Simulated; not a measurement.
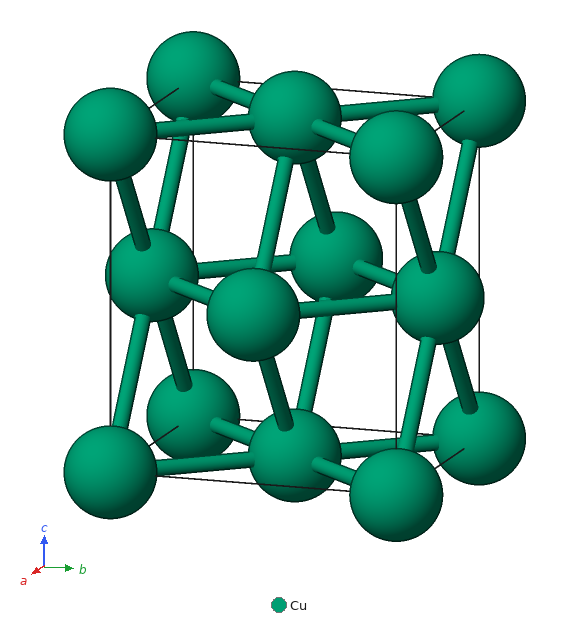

Ball-and-stick representation of a periodic structure, projected slightly off an axis. The parallelepiped is the conventional unit cell.

Edges and angles: a = 3.073 Å, b = 3.615 Å, c = 4.157 Å, α = 90.00°, β = 90.00°, γ = 90.00°.

Sticks mark Cu–Cu up to 2.66 Å (cut-off distances).

> How many atoms count towards one cell?

4 (copper), counting shared atoms by their share.

> Name the space group.

Fmmm (No. 69), with Cu on 4a.

> In how many dimensions do the bonds extend?

The bonds build a three-dimensional framework.

Source of the structure: a structure as deposited in the Crystallography Open Database. The cell was then strained or its atoms displaced on purpose. A calculation with the program used it as input.

Cost: the PBEsol single point behind this took 6.9 s of wall time on one thread of Intel Xeon 6975P-C (Granite Rapids), with a peak memory of 0.58 GiB. The host was shared, so the time is rough. The program was a development build.
